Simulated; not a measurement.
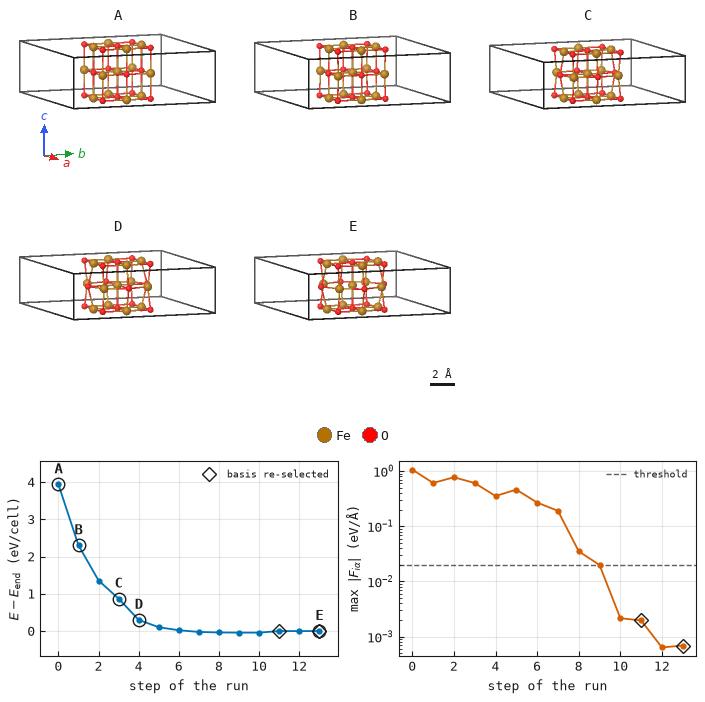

Frames of a relaxation of a wire of composition FeO, marked on the history of the run. Style: ball-and-stick. Shown: the cell of the calculation, with the vacuum cut short (origin shifted), slightly off an axis.

Case: wire along [0 0 1], 18 atoms a period.

These are results of an electronic-structure code, DFT PBE, scalar-relativistic, plane waves, PAW, not measurements. (plane-wave cutoff 420 eV; k-point mesh 1 × 1 × 8; occupations gaussian; smearing width 0.05 eV; collinear spin; cell relaxed at fixed a, b, alpha, beta, gamma; force threshold 0.02 eV/Å; at most 45 steps)

Q: What happens along the run?

A: After 11 accepted moves (13 points after the start) the energy has fallen by 3.935 eV per cell of the calculation. The largest force component goes from 1.1 to 0.00069 eV/Å. The SCF was repeated twice at an unchanged geometry on a basis and grid sized afresh for the cell, which shifted the energy by 42.2 meV per cell of the calculation at most. The largest moves relative to the structure's centre, 0.67 Å, are those of O atoms. Largest moves by element: O 0.67 Å, Fe 0.37 Å. Along the periodic axis the drawn cell goes c 4.309 → 3.834 Å (−11.0 %). Some distances before and after: Fe–O 2.154 → 2.821 Å, Fe–O 2.154 → 1.917 Å, Fe–O 2.154 → 1.991 Å, Fe–O 2.154 → 2.284 Å. Near contacts open: Fe–O (2.15 → 2.82 Å). Among the angles between lasting bonds that change: O–Fe–O 90.0° → 142.5°, Fe–O–Fe 180.0° → 127.5°, Fe–O–Fe 180.0° → 148.7°. Energy changes below include the shifts from bases selected anew. From step 0 to 1: Fe atoms move most (0.10 Å), energy −1.635 eV per cell of the calculation. From step 1 to 3: O atoms move most (0.30 Å), energy −1.431 eV per cell of the calculation. From step 3 to 4: O atoms move most (0.20 Å), energy −0.569 eV per cell of the calculation. From step 4 to 13: O atoms move most (0.16 Å), energy −0.300 eV per cell of the calculation.

Limits of the set-up: the k-point mesh may be coarse for a cell with partly filled bands.

Timing: the PBE cell relaxation behind this (18 atoms in its input) took 12 min (wall time) on 4 threads of Arm Neoverse V1, with a peak memory of 2.8 GiB. The command was `dft run input.yaml --threads 4 --pin off --max-ram 9216MiB --backend cpu --events-out ev --progress --plain --runs-dir out`. The host was shared, so the time is rough. The program was a development build.
